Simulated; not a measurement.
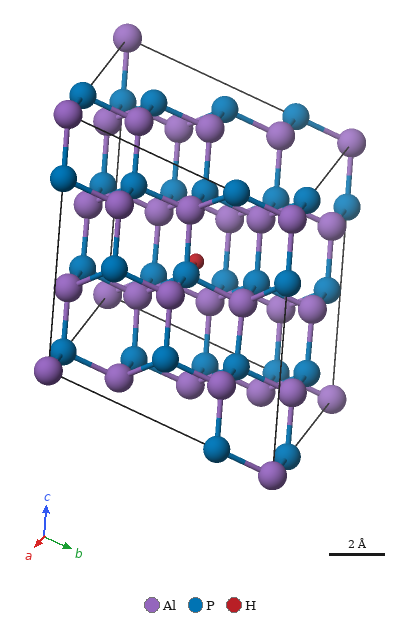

*The structure as given in the input (ball-and-stick view of the cell of the calculation, seen slightly off an axis).*

Nudged elastic band, with input and output: Al16P16H (part 1 of 4)

- system: Al16P16H (defect cell, 33 atoms in the cell)
- method: DFT PBEsol, scalar-relativistic, plane waves, PAW, spin-polarised

The structure derives from a Materials Project entry. It belongs to a series of runs on one base structure; here: climbing-image band for the jump of H by 0.99 A.

**Output**
```
Warning: neb: disabling space-group detection — the band's intermediate images generally break the endpoint symmetry, so no spatial operation reduces the k-mesh or symmetrises the density, except that a semilocal band can use its path's symmetry ahead of convergence; time reversal is kept, so that k and −k are solved as one point where they differ and the mesh holds both, and exact exchange and, on two spinor components, a DFT+U term hold to it where the run has them: on two components no moment then forms, and a state that bears one, which a typed moment (crystal.atoms[].spin; refused beside efield: under a hybrid functional) reaches, can lie lower, under hf by electronvolts; crystal.symmetry.detect: false (a key that needs symmetry detection or time reversal refuses this as the deck is read) with time_reversal: false beside it drops time reversal too
Engine: dft, aarch64-unknown-linux-gnu
Pseudopotentials: kind: paw
Pseudopotential: Al, paw, valence charge 3, recommended cutoff 420 eV (normal), Al.paw
Pseudopotential: P, paw, valence charge 5, recommended cutoff 420 eV (normal), P.paw
Pseudopotential: H, paw, valence charge 1, recommended cutoff 420 eV (normal), H.paw
Functional definition: PBEsol
  exchange = pbesol_x
  correlation = pbesol_c
parallel-image band execution: 4 concurrent image workers
NEB image 0
Crystal: 33 atoms, lattice volume = 655.075 Å³
Basis set: ecut = 420 eV, 12839 PW (Γ), exchange–correlation on 128×128×128 points (8 copies of the dense FFT grid, shifted against one another)
Bands: 98, of which v1, the nominal top of the filled ones, is band 65 counted from 1 (64 counted from 0)
Symmetry: 1 space group operations
k-points: 4 of 8 (time reversal used)
Non-local potential: Al, projectors of the file, l = 0: 2, l = 1: 2, l = 2: 1
Non-local potential: P, projectors of the file, l = 0: 2, l = 1: 2, l = 2: 2
Non-local potential: H, projectors of the file, l = 0: 2, l = 1: 1
PAW form: soft (Blöchl's): semilocal exchange-correlation on the pseudo side does not see the compensation charge
PAW frozen core: Al, regenerated for the run's functional, and the local potential with it (the file was generated under x = pbe(κ = 0.804, μ = 0.2195149727645171), c = pbe(β = 0.06672455060314922))
PAW frozen core: P, regenerated for the run's functional, and the local potential with it (the file was generated under x = pbe(κ = 0.804, μ = 0.2195149727645171), c = pbe(β = 0.06672455060314922))
PAW one-centre angular grid: Al, 110 points (default); XC on 64 Gauss nodes
PAW one-centre angular grid: P, 110 points (default); XC on 64 Gauss nodes
PAW one-centre angular grid: H, 110 points (default); XC on 64 Gauss nodes
Initial density: superposition of atomic densities (chi_scale 0.1, normalization cell)
Starting moments: Σ|m| = 0.17 μB on 1 of 33 sites
Initial wavefunctions: pseudopotential atomic-orbital guess
Functional: x = pbesol(κ = 0.804, μ = 0.12345679012345678), c = pbesol(β = 0.046)
SCF iter   1: F=—  HF=-20271.361541 eV  |F-HF|=—  |Δ(HF+E_count)|=         —  Δρ=2.32e-2 (↑2.32e-2 ↓2.30e-2)  dr2=1.90e1  dr2_m=7.68e-3  M=0.544 μB ∫|m|=0.547 μB  β_m=1.00  ethr=3.10e-3  ⟨swp⟩=9.8  Hψ=4473  notcnv=0  defer=42
preconditioner: auto → Resta (q_TF=auto, 2.081 Å⁻¹)  ε∞=4.5  [insulator: Δε(μ)=0.127 eV  Ē_g=8.799 eV  σ=0.020 eV  W_gap=0.67  n_scr=86 (ndim 8)  ℏωp=16.5 eV  f_vac=0.000  D(μ)=21.35/eV (n_scr^D=140)  ε∞_Penn≈4.5]
spin=Collinear: Resta preconditioning applied to the charge; magnetization (m = ρ↑ − ρ↓) channel mixes plain (no charge-response kernel on spin).
SCF iter   2: F=—  HF=-20268.040153 eV  |F-HF|=—  |Δ(HF+E_count)|=    3.32e0  Δρ=1.65e-2 (↑1.65e-2 ↓1.62e-2)  dr2=8.76e0  dr2_m=1.68e-2  M=1.000 μB ∫|m|=1.011 μB  β_m=1.00  ethr=3.10e-3  ⟨swp⟩=3.0  Hψ=1446  notcnv=0  defer=208
SCF iter   3: F=—  HF=-20265.484175 eV  |F-HF|=—  |Δ(HF+E_count)|=    2.56e0  Δρ=4.34e-3 (↑4.34e-3 ↓4.32e-3)  dr2=3.98e-1  dr2_m=5.44e-4  M=1.000 μB ∫|m|=1.037 μB  β_m=1.00  ethr=3.10e-3  ⟨swp⟩=3.0  Hψ=1211  notcnv=0  defer=208
SCF iter   4: F=—  HF=-20265.407647 eV  |F-HF|=—  |Δ(HF+E_count)|=   7.65e-2  Δρ=1.16e-3 (↑1.16e-3 ↓1.15e-3)  dr2=3.39e-2  dr2_m=5.49e-5  M=1.000 μB ∫|m|=1.046 μB  β_m=1.00  ethr=3.09e-4  ⟨swp⟩=2.0  Hψ=1242  notcnv=0  defer=221
SCF iter   5: F=—  HF=-20265.417222 eV  |F-HF|=—  |Δ(HF+E_count)|=   9.57e-3  Δρ=5.40e-4 (↑5.40e-4 ↓5.35e-4)  dr2=6.04e-3  dr2_m=7.39e-6  M=1.000 μB ∫|m|=1.050 μB  β_m=0.30  ethr=2.63e-5  ⟨swp⟩=3.0  Hψ=1109  notcnv=0  defer=221
Mixer restart at iter 5: flushing history
spin-set hold released at iteration 5 (site moments contracting): the magnetisation degrees of freedom join the quasi-Newton model from the next iteration; the mixer history was flushed
SCF iter   6: F=—  HF=-20265.418401 eV  |F-HF|=—  |Δ(HF+E_count)|=   1.18e-3  Δρ=4.08e-4 (↑4.08e-4 ↓4.05e-4)  dr2=3.54e-3  dr2_m=4.96e-6  M=1.000 μB ∫|m|=1.050 μB  β_m=0.65  ethr=4.68e-6  ⟨swp⟩=1.0  Hψ=563  notcnv=0  defer=221
SCF iter   7: F=—  HF=-20265.421084 eV  |F-HF|=—  |Δ(HF+E_count)|=   2.68e-3  Δρ=6.33e-5 (↑6.33e-5 ↓6.22e-5)  dr2=1.70e-4  dr2_m=4.06e-7  M=1.000 μB ∫|m|=1.051 μB  β_m=0.75  ethr=2.74e-6  ⟨swp⟩=2.0  Hψ=966  notcnv=0  defer=221
SCF iter   8: F=—  HF=-20265.421216 eV  |F-HF|=—  |Δ(HF+E_count)|=   1.32e-4  Δρ=1.66e-5 (↑1.61e-5 ↓1.66e-5)  dr2=1.11e-5  dr2_m=2.34e-8  M=1.000 μB ∫|m|=1.051 μB  β_m=0.87  ethr=1.32e-7  ⟨swp⟩=2.4  Hψ=1100  notcnv=0  defer=221
SCF iter   9: F=—  HF=-20265.421412 eV  |F-HF|=—  |Δ(HF+E_count)|=   1.95e-4  Δρ=2.85e-6 (↑2.85e-6 ↓2.60e-6)  dr2=3.59e-7  dr2_m=2.78e-9  M=1.000 μB ∫|m|=1.051 μB  β_m=0.84  ethr=8.62e-9  ⟨swp⟩=2.0  Hψ=1031  notcnv=0  defer=221
iter 10 did not close the SCF: its close was put off for a magnetic moment that had not settled (scf_convergence_deferred on its scf_iter line)
SCF iter  10: F=-20265.421412 eV  HF=-20265.421412 eV  |F-HF|=8.90e-9  |Δ(HF+E_count)|=   2.87e-8  Δρ=8.50e-7 (↑8.50e-7 ↓7.87e-7)  dr2=2.49e-8  dr2_m=2.49e-10  M=1.000 μB ∫|m|=1.051 μB  β_m=0.92  ethr=7.75e-11  ⟨swp⟩=4.6  Hψ=2169  notcnv=0
SCF iter  11: F=-20265.421412 eV  HF=-20265.421412 eV  |F-HF|=8.59e-10  |Δ(HF+E_count)|=   1.36e-8  Δρ=2.42e-7 (↑2.42e-7 ↓2.01e-7)  dr2=2.22e-9  dr2_m=2.40e-11  M=1.000 μB ∫|m|=1.051 μB  ethr=1.93e-11  ⟨swp⟩=2.0  Hψ=1733  notcnv=0
SCF 1 converged in 11 iterations: F = -20265.421412 eV  dr2 = 2.22e-9
  greatest PAW one-centre occupation: 0.783 electrons in one spin orbital (limit 2), on the P atom at site 25 (counted from 0), in its partial waves of l = 0
NSCF: frozen V_eff on 4 k-points
NEB image 6
SCF iter   1: F=—  HF=-20271.361534 eV  |F-HF|=—  |Δ(HF+E_count)|=         —  Δρ=2.32e-2 (↑2.32e-2 ↓2.30e-2)  dr2=1.90e1  dr2_m=7.69e-3  M=0.545 μB ∫|m|=0.547 μB  β_m=1.00  ethr=3.10e-3  ⟨swp⟩=9.8  Hψ=4477  notcnv=0  defer=44
spin=Collinear: Resta preconditioning applied to the charge; magnetization (m = ρ↑ − ρ↓) channel mixes plain (no charge-response kernel on spin).
SCF iter   2: F=—  HF=-20268.040102 eV  |F-HF|=—  |Δ(HF+E_count)|=    3.32e0  Δρ=1.65e-2 (↑1.65e-2 ↓1.62e-2)  dr2=8.76e0  dr2_m=1.68e-2  M=1.000 μB ∫|m|=1.011 μB  β_m=1.00  ethr=3.10e-3  ⟨swp⟩=3.0  Hψ=1447  notcnv=0  defer=208
SCF iter   3: F=—  HF=-20265.484138 eV  |F-HF|=—  |Δ(HF+E_count)|=    2.56e0  Δρ=4.34e-3 (↑4.34e-3 ↓4.32e-3)  dr2=3.98e-1  dr2_m=5.45e-4  M=1.000 μB ∫|m|=1.037 μB  β_m=1.00  ethr=3.10e-3  ⟨swp⟩=3.0  Hψ=1211  notcnv=0  defer=208
SCF iter   4: F=—  HF=-20265.407666 eV  |F-HF|=—  |Δ(HF+E_count)|=   7.65e-2  Δρ=1.16e-3 (↑1.16e-3 ↓1.15e-3)  dr2=3.39e-2  dr2_m=5.50e-5  M=1.000 μB ∫|m|=1.046 μB  β_m=1.00  ethr=3.09e-4  ⟨swp⟩=2.0  Hψ=1242  notcnv=0  defer=221
SCF iter   5: F=—  HF=-20265.417217 eV  |F-HF|=—  |Δ(HF+E_count)|=   9.55e-3  Δρ=5.40e-4 (↑5.40e-4 ↓5.35e-4)  dr2=6.04e-3  dr2_m=7.40e-6  M=1.000 μB ∫|m|=1.050 μB  β_m=0.30  ethr=2.63e-5  ⟨swp⟩=3.0  Hψ=1108  notcnv=0  defer=221
Mixer restart at iter 5: flushing history
spin-set hold released at iteration 5 (site moments contracting): the magnetisation degrees of freedom join the quasi-Newton model from the next iteration; the mixer history was flushed
SCF iter   6: F=—  HF=-20265.418406 eV  |F-HF|=—  |Δ(HF+E_count)|=   1.19e-3  Δρ=4.08e-4 (↑4.08e-4 ↓4.05e-4)  dr2=3.54e-3  dr2_m=4.96e-6  M=1.000 μB ∫|m|=1.050 μB  β_m=0.65  ethr=4.68e-6  ⟨swp⟩=1.0  Hψ=563  notcnv=0  defer=221
SCF iter   7: F=—  HF=-20265.421095 eV  |F-HF|=—  |Δ(HF+E_count)|=   2.69e-3  Δρ=6.32e-5 (↑6.32e-5 ↓6.22e-5)  dr2=1.70e-4  dr2_m=4.07e-7  M=1.000 μB ∫|m|=1.051 μB  β_m=0.75  ethr=2.74e-6  ⟨swp⟩=2.0  Hψ=967  notcnv=0  defer=221
SCF iter   8: F=—  HF=-20265.421224 eV  |F-HF|=—  |Δ(HF+E_count)|=   1.30e-4  Δρ=1.67e-5 (↑1.62e-5 ↓1.67e-5)  dr2=1.12e-5  dr2_m=2.40e-8  M=1.000 μB ∫|m|=1.051 μB  β_m=0.87  ethr=1.32e-7  ⟨swp⟩=2.4  Hψ=1100  notcnv=0  defer=221
SCF iter   9: F=—  HF=-20265.421412 eV  |F-HF|=—  |Δ(HF+E_count)|=   1.87e-4  Δρ=2.85e-6 (↑2.85e-6 ↓2.60e-6)  dr2=3.54e-7  dr2_m=2.74e-9  M=1.000 μB ∫|m|=1.051 μB  β_m=0.84  ethr=8.72e-9  ⟨swp⟩=2.0  Hψ=1031  notcnv=0  defer=221
iter 10 did not close the SCF: its close was put off for a magnetic moment that had not settled (scf_convergence_deferred on its scf_iter line)
SCF iter  10: F=-20265.421412 eV  HF=-20265.421412 eV  |F-HF|=8.89e-9  |Δ(HF+E_count)|=   2.79e-8  Δρ=8.55e-7 (↑8.55e-7 ↓7.89e-7)  dr2=2.51e-8  dr2_m=2.46e-10  M=1.000 μB ∫|m|=1.051 μB  β_m=0.92  ethr=7.75e-11  ⟨swp⟩=4.6  Hψ=2169  notcnv=0
SCF iter  11: F=-20265.421412 eV  HF=-20265.421412 eV  |F-HF|=8.66e-10  |Δ(HF+E_count)|=   1.37e-8  Δρ=2.42e-7 (↑2.42e-7 ↓2.01e-7)  dr2=2.22e-9  dr2_m=2.39e-11  M=1.000 μB ∫|m|=1.051 μB  ethr=1.94e-11  ⟨swp⟩=2.0  Hψ=1733  notcnv=0
SCF 2 converged in 11 iterations: F = -20265.421412 eV  dr2 = 2.22e-9
[... from here on the iterations of each SCF are left out, up to the last one ...]
NSCF: frozen V_eff on 4 k-points
NEB end point (image 0): max|allowed force component| = 3.527e-3 eV/Å (the criterion of neb.relax_end_points is 1.000e-2)
NEB end point (image 6): max|allowed force component| = 3.527e-3 eV/Å (the criterion of neb.relax_end_points is 1.000e-2)
NEB image 1
preconditioner: auto → Resta (q_TF=auto, 2.081 Å⁻¹)  ε∞=4.5  [insulator: Δε(μ)=0.146 eV  Ē_g=8.787 eV  σ=0.020 eV  W_gap=0.61  n_scr=86 (ndim 8)  ℏωp=16.5 eV  f_vac=0.000  D(μ)=19.70/eV (n_scr^D=140)  ε∞_Penn≈4.5]
spin=Collinear: Resta preconditioning applied to the charge; magnetization (m = ρ↑ − ρ↓) channel mixes plain (no charge-response kernel on spin).
spin-set hold released at iteration 5 (site moments contracting): the magnetisation degrees of freedom join the quasi-Newton model from the next iteration; the mixer history was flushed
SCF 3 converged in 11 iterations: F = -20265.378552 eV  dr2 = 1.76e-9
NEB image 2
preconditioner: auto → Resta (q_TF=auto, 2.081 Å⁻¹)  ε∞=4.5  [insulator: Δε(μ)=0.156 eV  Ē_g=8.780 eV  σ=0.020 eV  W_gap=0.61  n_scr=86 (ndim 8)  ℏωp=16.5 eV  f_vac=0.000  D(μ)=18.93/eV (n_scr^D=134)  ε∞_Penn≈4.5]
spin=Collinear: Resta preconditioning applied to the charge; magnetization (m = ρ↑ − ρ↓) channel mixes plain (no charge-response kernel on spin).
spin-set hold released at iteration 5 (site moments contracting): the magnetisation degrees of freedom join the quasi-Newton model from the next iteration; the mixer history was flushed
SCF 4 converged in 11 iterations: F = -20265.316321 eV  dr2 = 1.70e-9
NEB image 3
preconditioner: auto → Resta (q_TF=auto, 2.081 Å⁻¹)  ε∞=4.5  [insulator: Δε(μ)=0.160 eV  Ē_g=8.777 eV  σ=0.020 eV  W_gap=0.62  n_scr=86 (ndim 8)  ℏωp=16.5 eV  f_vac=0.000  D(μ)=18.96/eV (n_scr^D=134)  ε∞_Penn≈4.5]
spin=Collinear: Resta preconditioning applied to the charge; magnetization (m = ρ↑ − ρ↓) channel mixes plain (no charge-response kernel on spin).
spin-set hold released at iteration 5 (site moments contracting): the magnetisation degrees of freedom join the quasi-Newton model from the next iteration; the mixer history was flushed
SCF 5 converged in 11 iterations: F = -20265.290355 eV  dr2 = 1.40e-9
NEB image 4
spin=Collinear: Resta preconditioning applied to the charge; magnetization (m = ρ↑ − ρ↓) channel mixes plain (no charge-response kernel on spin).
spin-set hold released at iteration 5 (site moments contracting): the magnetisation degrees of freedom join the quasi-Newton model from the next iteration; the mixer history was flushed
SCF 6 converged in 11 iterations: F = -20265.316321 eV  dr2 = 1.69e-9
NEB image 5
spin=Collinear: Resta preconditioning applied to the charge; magnetization (m = ρ↑ − ρ↓) channel mixes plain (no charge-response kernel on spin).
spin-set hold released at iteration 5 (site moments contracting): the magnetisation degrees of freedom join the quasi-Newton model from the next iteration; the mixer history was flushed
SCF 7 converged in 11 iterations: F = -20265.378552 eV  dr2 = 1.79e-9
NEB iter   1: max|band force component| = 2.060e-1 eV/Å  barrier→ = 0.1311 eV  barrier← = 0.1311 eV  CI = image 3  Δτ_max = 0.1486 Å  (77 SCF iters)
  M     (μB):  +1.0000  +1.0000  +1.0000  +1.0000  +1.0000  +1.0000  +1.0000
  M_abs (μB):   1.0532   1.0602   1.0646   1.0659   1.0646   1.0602   1.0532
NEB image 1
Initial density: handed on by an earlier stage of this run
Starting moments: Σ|m| = 0.17 μB on 1 of 33 sites; this step starts from the density that it was given
Initial wavefunctions: those handed on with the density
preconditioner: auto → Resta (q_TF=auto, 2.081 Å⁻¹)  ε∞=4.8  [insulator: Δε(μ)=0.338 eV  Ē_g=8.460 eV  σ=0.020 eV  W_gap=1.00  n_scr=86 (ndim 8)  ℏωp=16.5 eV  f_vac=0.000  D(μ)=0.00/eV (n_scr^D=0)  ε∞_Penn≈4.8]
spin=Collinear: Resta preconditioning applied to the charge; magnetization (m = ρ↑ − ρ↓) channel mixes plain (no charge-response kernel on spin).
SCF 8 converged in 6 iterations: F = -20265.397498 eV  dr2 = 8.46e-9
NEB image 2
preconditioner: auto → Resta (q_TF=auto, 2.081 Å⁻¹)  ε∞=4.8  [insulator: Δε(μ)=0.395 eV  Ē_g=8.454 eV  σ=0.020 eV  W_gap=1.00  n_scr=86 (ndim 8)  ℏωp=16.5 eV  f_vac=0.000  D(μ)=0.00/eV (n_scr^D=0)  ε∞_Penn≈4.8]
spin=Collinear: Resta preconditioning applied to the charge; magnetization (m = ρ↑ − ρ↓) channel mixes plain (no charge-response kernel on spin).
SCF 9 converged in 7 iterations: F = -20265.349353 eV  dr2 = 1.87e-9
NEB image 3
preconditioner: auto → Resta (q_TF=auto, 2.081 Å⁻¹)  ε∞=4.8  [insulator: Δε(μ)=0.429 eV  Ē_g=8.452 eV  σ=0.020 eV  W_gap=1.00  n_scr=86 (ndim 8)  ℏωp=16.5 eV  f_vac=0.000  D(μ)=0.00/eV (n_scr^D=0)  ε∞_Penn≈4.8]
spin=Collinear: Resta preconditioning applied to the charge; magnetization (m = ρ↑ − ρ↓) channel mixes plain (no charge-response kernel on spin).
SCF 10 converged in 7 iterations: F = -20265.324390 eV  dr2 = 1.60e-9
NEB image 4
spin=Collinear: Resta preconditioning applied to the charge; magnetization (m = ρ↑ − ρ↓) channel mixes plain (no charge-response kernel on spin).
SCF 11 converged in 7 iterations: F = -20265.349353 eV  dr2 = 1.86e-9
NEB image 5
spin=Collinear: Resta preconditioning applied to the charge; magnetization (m = ρ↑ − ρ↓) channel mixes plain (no charge-response kernel on spin).
SCF 12 converged in 6 iterations: F = -20265.397498 eV  dr2 = 8.36e-9
NEB iter   2: max|band force component| = 1.491e-1 eV/Å  barrier→ = 0.0970 eV  barrier← = 0.0970 eV  CI = image 3  Δτ_max = 0.0962 Å  (33 SCF iters)
  M     (μB):  +1.0000  +1.0000  +1.0000  +1.0000  +1.0000  +1.0000  +1.0000
  M_abs (μB):   1.0532   1.0572   1.0613   1.0631   1.0613   1.0572   1.0532
NEB image 1
preconditioner: auto → Resta (q_TF=auto, 2.081 Å⁻¹)  ε∞=4.8  [insulator: Δε(μ)=0.309 eV  Ē_g=8.465 eV  σ=0.020 eV  W_gap=1.00  n_scr=86 (ndim 8)  ℏωp=16.5 eV  f_vac=0.000  D(μ)=0.00/eV (n_scr^D=0)  ε∞_Penn≈4.8]
spin=Collinear: Resta preconditioning applied to the charge; magnetization (m = ρ↑ − ρ↓) channel mixes plain (no charge-response kernel on spin).
SCF 13 converged in 7 iterations: F = -20265.407204 eV  dr2 = 5.54e-10
NEB image 2
preconditioner: auto → Resta (q_TF=auto, 2.081 Å⁻¹)  ε∞=4.8  [insulator: Δε(μ)=0.341 eV  Ē_g=8.457 eV  σ=0.020 eV  W_gap=1.00  n_scr=86 (ndim 8)  ℏωp=16.5 eV  f_vac=0.000  D(μ)=0.00/eV (n_scr^D=0)  ε∞_Penn≈4.8]
spin=Collinear: Resta preconditioning applied to the charge; magnetization (m = ρ↑ − ρ↓) channel mixes plain (no charge-response kernel on spin).
SCF 14 converged in 7 iterations: F = -20265.359202 eV  dr2 = 5.32e-10
NEB image 3
preconditioner: auto → Resta (q_TF=auto, 2.081 Å⁻¹)  ε∞=4.8  [insulator: Δε(μ)=0.375 eV  Ē_g=8.453 eV  σ=0.020 eV  W_gap=1.00  n_scr=86 (ndim 8)  ℏωp=16.5 eV  f_vac=0.000  D(μ)=0.00/eV (n_scr^D=0)  ε∞_Penn≈4.8]
spin=Collinear: Resta preconditioning applied to the charge; magnetization (m = ρ↑ − ρ↓) channel mixes plain (no charge-response kernel on spin).
SCF 15 converged in 7 iterations: F = -20265.330177 eV  dr2 = 3.48e-10
NEB image 4
spin=Collinear: Resta preconditioning applied to the charge; magnetization (m = ρ↑ − ρ↓) channel mixes plain (no charge-response kernel on spin).
SCF 16 converged in 7 iterations: F = -20265.359201 eV  dr2 = 5.47e-10
NEB image 5
spin=Collinear: Resta preconditioning applied to the charge; magnetization (m = ρ↑ − ρ↓) channel mixes plain (no charge-response kernel on spin).
SCF 17 converged in 7 iterations: F = -20265.407204 eV  dr2 = 5.68e-10
NEB iter   3: max|band force component| = 7.211e-2 eV/Å  barrier→ = 0.0912 eV  barrier← = 0.0912 eV  CI = image 3  Δτ_max = 0.0432 Å  (35 SCF iters)
  M     (μB):  +1.0000  +1.0000  +1.0000  +1.0000  +1.0000  +1.0000  +1.0000
  M_abs (μB):   1.0532   1.0540   1.0592   1.0617   1.0592   1.0540   1.0532
NEB image 1
preconditioner: auto → Resta (q_TF=auto, 2.081 Å⁻¹)  ε∞=4.8  [insulator: Δε(μ)=0.278 eV  Ē_g=8.466 eV  σ=0.020 eV  W_gap=1.00  n_scr=86 (ndim 8)  ℏωp=16.5 eV  f_vac=0.000  D(μ)=0.00/eV (n_scr^D=0)  ε∞_Penn≈4.8]
spin=Collinear: Resta preconditioning applied to the charge; magnetization (m = ρ↑ − ρ↓) channel mixes plain (no charge-response kernel on spin).
SCF 18 converged in 6 iterations: F = -20265.409479 eV  dr2 = 4.91e-9
NEB image 2
preconditioner: auto → Resta (q_TF=auto, 2.081 Å⁻¹)  ε∞=4.8  [insulator: Δε(μ)=0.300 eV  Ē_g=8.458 eV  σ=0.020 eV  W_gap=1.00  n_scr=86 (ndim 8)  ℏωp=16.5 eV  f_vac=0.000  D(μ)=0.00/eV (n_scr^D=0)  ε∞_Penn≈4.8]
spin=Collinear: Resta preconditioning applied to the charge; magnetization (m = ρ↑ − ρ↓) channel mixes plain (no charge-response kernel on spin).
SCF 19 converged in 6 iterations: F = -20265.361247 eV  dr2 = 2.41e-9
NEB image 3
preconditioner: auto → Resta (q_TF=auto, 2.081 Å⁻¹)  ε∞=4.8  [insulator: Δε(μ)=0.338 eV  Ē_g=8.454 eV  σ=0.020 eV  W_gap=1.00  n_scr=86 (ndim 8)  ℏωp=16.5 eV  f_vac=0.000  D(μ)=0.00/eV (n_scr^D=0)  ε∞_Penn≈4.8]
spin=Collinear: Resta preconditioning applied to the charge; magnetization (m = ρ↑ − ρ↓) channel mixes plain (no charge-response kernel on spin).
SCF 20 converged in 6 iterations: F = -20265.331709 eV  dr2 = 2.73e-9
```

A run of the PBEsol path search behind this (33 atoms in its input) took 22 min of wall time on 4 threads of Arm Neoverse N1, with a peak memory of 4.6 GiB. The command was `dft run input.yaml --threads 4 --pin off --max-ram 8192MiB --backend cpu --events-out ev --progress --plain --runs-dir out`. The host was shared with other jobs. The program was a development build.
